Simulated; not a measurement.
Single-point calculation of Al18Si (part 2 of 2)

Al18Si (slab, 19 atoms in the cell); DFT PBE+D3(BJ), scalar-relativistic, plane waves, PAW, PAW set soft_1, no spin polarisation; cutoff 420 eV, 5×3×1 k-mesh, Gaussian smearing of 0.1 eV. The structure derives from a Materials Project entry.

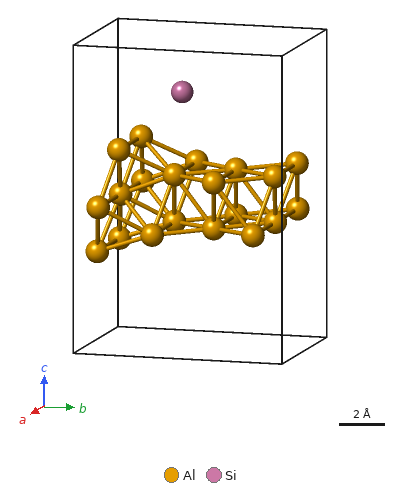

Figure 1. The structure as given in the input (ball-and-stick view of the cell of the calculation, with the vacuum cut short, seen slightly off an axis). An atom can appear more than once, as a periodic image.

**Output, continued**
```
--- Forces (eV/Å), atoms counted from 1 ---
  atom   1  Al    -0.01192725     0.20437795     0.00263699
  atom   2  Al     0.00466132     0.22718921    -0.02330880
  atom   3  Al    -0.05274127    -0.00273266     0.03807200
  atom   4  Al     0.05270111    -0.03019238     0.02586423
  atom   5  Al    -0.03477991    -0.03665638     0.02301023
  atom   6  Al     0.03988583    -0.06121781     0.07826731
  atom   7  Al    -0.01617323    -0.10387112    -0.05759392
  atom   8  Al    -0.00222444    -0.15367740    -0.09020423
  atom   9  Al    -0.03010868     0.00511118     0.01362144
  atom  10  Al     0.02871111     0.04613403     0.11583672
  atom  11  Al    -0.01450927    -0.02647122    -0.00042087
  atom  12  Al     0.01290829     0.07814685     0.32216251
  atom  13  Al    -0.00031578    -0.02095202     0.17228013
  atom  14  Al     0.01705736    -0.01650713     0.09385605
  atom  15  Al     0.00751494    -0.01977452     0.02921225
  atom  16  Al    -0.01212724    -0.00870202     0.01988583
  atom  17  Al     0.01192898     0.37843507     0.55392111
  atom  18  Al    -0.00744314     0.24865948     0.30174948
  atom  19  Si     0.00698336    -0.70730448    -1.61883035
  max |Σ_I F_I| component: 1.81e-5 eV/Å
--- Band table (eV; the first three rows and the last of 8) ---
  k-point 0: bands = ["-11.1480", "-9.5724", "-9.4561", "-8.8634", "-7.6388", "-7.0144", "-6.8812", "-6.5090", "-6.4749", "-5.7327", "-5.5807", "-5.5535", "-4.8840", "-4.7102", "-4.3912", "-4.2771", "-4.2629", "-4.0218", "-3.3703", "-3.2021", "-3.1502", "-3.0092", "-2.6649", "-2.4792", "-2.0197", "-1.8963", "-1.8189", "-1.5206", "-1.4342", "-1.2337", "-0.9868", "-0.8227", "-0.6937", "-0.5377", "0.2181", "0.3805", "0.6991", "0.7989", "0.8657", "1.0486", "1.2515", "1.3146", "1.3740", "1.6011", "1.6630", "1.6760", "1.7877", "2.1189"]
  k-point 1: bands = ["-10.9923", "-10.3678", "-8.8055", "-8.2913", "-7.8135", "-7.4665", "-6.7273", "-6.5699", "-6.3629", "-5.9584", "-5.8853", "-5.4015", "-5.2473", "-4.7509", "-4.3703", "-4.2293", "-4.2130", "-3.7430", "-3.5768", "-3.3151", "-3.0845", "-2.8576", "-2.4805", "-2.2633", "-2.1174", "-1.9683", "-1.3191", "-1.2114", "-0.9635", "-0.9050", "-0.8467", "-0.6797", "-0.5561", "-0.4844", "-0.2144", "-0.1029", "0.0040", "0.2242", "0.6117", "0.8332", "1.0441", "1.1482", "1.4248", "1.5070", "1.6405", "1.9431", "1.9712", "2.4368"]
  k-point 2: bands = ["-10.9586", "-9.4924", "-9.1620", "-8.6783", "-8.1512", "-7.6103", "-7.1515", "-6.9155", "-6.6205", "-5.9836", "-5.8579", "-5.3815", "-4.9140", "-4.5949", "-4.5060", "-4.3177", "-3.8417", "-3.6106", "-3.2316", "-3.1766", "-2.8110", "-2.6314", "-2.5700", "-2.3891", "-2.3340", "-1.8677", "-1.7310", "-1.2999", "-1.1263", "-0.8715", "-0.8303", "-0.7596", "-0.4150", "-0.1673", "-0.0957", "0.1828", "0.3959", "0.4518", "0.5545", "0.9485", "1.1935", "1.4687", "1.6794", "1.8395", "1.9875", "2.2160", "2.3834", "2.4774"]
  k-point 7: bands = ["-10.3281", "-9.4189", "-9.2287", "-8.9024", "-8.1413", "-7.9352", "-7.5783", "-7.0886", "-6.7783", "-6.2376", "-5.9594", "-5.8087", "-5.6275", "-5.3551", "-4.7457", "-4.0933", "-3.5275", "-3.2283", "-3.1162", "-2.9851", "-2.5078", "-2.3511", "-2.3406", "-2.0953", "-1.6044", "-1.3603", "-0.9168", "-0.7829", "-0.7405", "-0.6601", "-0.4762", "-0.3975", "-0.2963", "0.1626", "0.2631", "0.3681", "0.3915", "0.5271", "0.7049", "1.1475", "1.3504", "1.5638", "1.6572", "1.7535", "1.8589", "2.0077", "2.3618", "2.4263"]
```

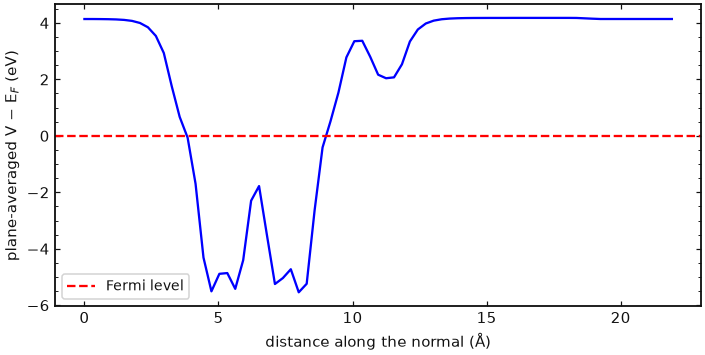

Figure 2. Plane average of the electrostatic potential energy of an electron across the cell, from the Fermi level. The vacuum level lies 4.18 eV above the Fermi level on the upper side and 4.14 eV on the lower.

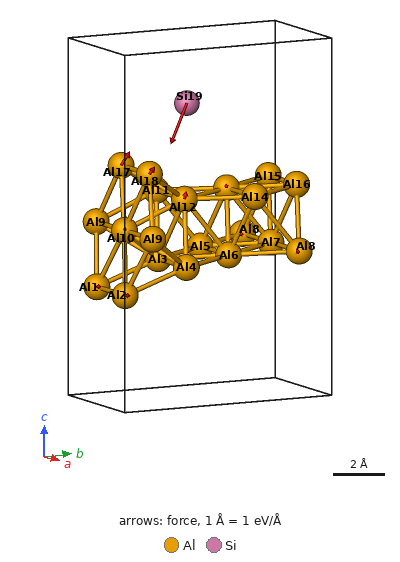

Figure 3. Forces on the atoms as red arrows (ball-and-stick view of the cell of the calculation, with the vacuum cut short, seen slightly off an axis; atoms are numbered from 1 in the order of the input); the smallest are left out. The largest act on Si19 (1.77 eV/Å); Al17 (0.67 eV/Å). The geometry is not a stationary point of this energy.

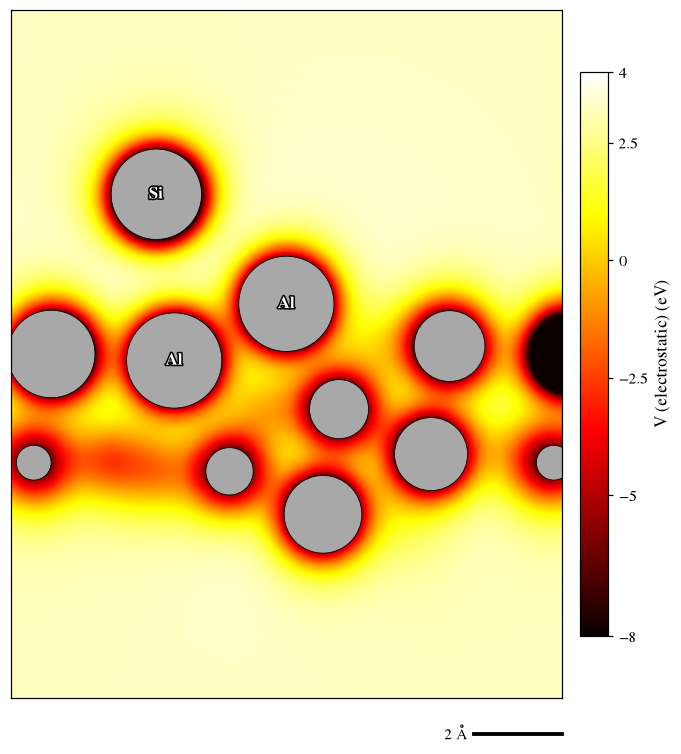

Figure 4. Electrostatic potential energy of an electron on the (110) plane of the calculation cell, a cut from vacuum to vacuum. Grey discs, where drawn, cover atomic cores. The section cuts through Al and Si sites. The fields are those of the smooth PAW valence density.

The run was set up as follows.

**The input**
```yaml
crystal:
  lattice:
    - [5.6288445223, 0.0, 0.0]
    - [-1.4072111306, 9.557074901, 0.0]
    - [0.0, 0.0, 22.2039053212]
  atoms:
    - { symbol: Al, position: [0.2662603469, 0.0650413877, 0.1801484893] }
    - { symbol: Al, position: [0.7662603469, 0.0650413877, 0.1801484893] }
    - { symbol: Al, position: [0.3355354915, 0.3421419659, 0.2243742666] }
    - { symbol: Al, position: [0.8355354915, 0.3421419659, 0.2243742666] }
    - { symbol: Al, position: [0.1493905204, 0.5975620815, 0.2332194219] }
    - { symbol: Al, position: [0.6493905204, 0.5975620815, 0.2332194219] }
    - { symbol: Al, position: [0.4632455493, 0.8529821972, 0.2420645774] }
    - { symbol: Al, position: [0.9632455493, 0.8529821972, 0.2420645774] }
    - { symbol: Al, position: [0.0317356338, 0.1259632342, 0.2882318169] }
    - { symbol: Al, position: [0.5317356338, 0.1259632342, 0.2882318169] }
    - { symbol: Al, position: [0.0992832813, 0.397807908, 0.3382532408] }
    - { symbol: Al, position: [0.5992832813, 0.397807908, 0.3382532408] }
    - { symbol: Al, position: [0.4111697582, 0.6531334834, 0.3449408052] }
    - { symbol: Al, position: [0.9111697582, 0.6531334834, 0.3449408052] }
    - { symbol: Al, position: [0.224403489, 0.90566892, 0.3530952724] }
    - { symbol: Al, position: [0.724403489, 0.90566892, 0.3530952724] }
    - { symbol: Al, position: [0.2954191356, 0.1744405693, 0.3965025609] }
    - { symbol: Al, position: [0.7954191356, 0.1744405693, 0.3965025609] }
    - { symbol: Si, position: [0.5454191356, 0.4244405693, 0.5090953667] }
basis:
  ecutwfc: 420
kpoints:
  mp_grid: { grid: [5, 3, 1] }
hamiltonian:
  xc: pbe
  pseudopotentials: { kind: paw, paw: { folder: soft_1 } }
  dispersion: d3bj
scf:
  occupations: { method: gaussian, width: 0.1 }
output:
  forces: true
  eigenvalues: true
  write_density: true
  write_potential: true
  elf: true
  volumetric_format: npy
efield:
  axis: 3
  dipole_correction: true
  ramp_width: 0.04
```

Launched with:
```bash
dft run input.yaml --threads 1 --pin off --max-ram 3072MiB --backend cpu --events-out ev --progress --plain --runs-dir out
```

**Key numbers**

```json
{"quantity": "outcome", "value": "converged"}
{"quantity": "electrons treated", "value": "58"}
{"quantity": "free energy", "value": "−10304.9159 eV"}
{"quantity": "work function, top face", "value": "4.18 eV"}
{"quantity": "work function, bottom face", "value": "4.14 eV"}
{"quantity": "Fermi energy", "value": "−0.902 eV"}
{"quantity": "gap on the k-point mesh", "value": "none (metallic)"}
{"quantity": "work function (upper face)", "value": "4.18 eV"}
{"quantity": "largest force (length of the vector)", "value": "1.767 eV/Å"}
{"quantity": "hardware", "value": "1 thread of Arm Neoverse V2, 24 GiB of memory available, shared host"}
{"quantity": "wall time", "value": "84 s"}
{"quantity": "peak memory", "value": "1.1 GiB"}
```

**Remarks**

Warnings of the run: the exchange-correlation potential is rough where the density is thin.
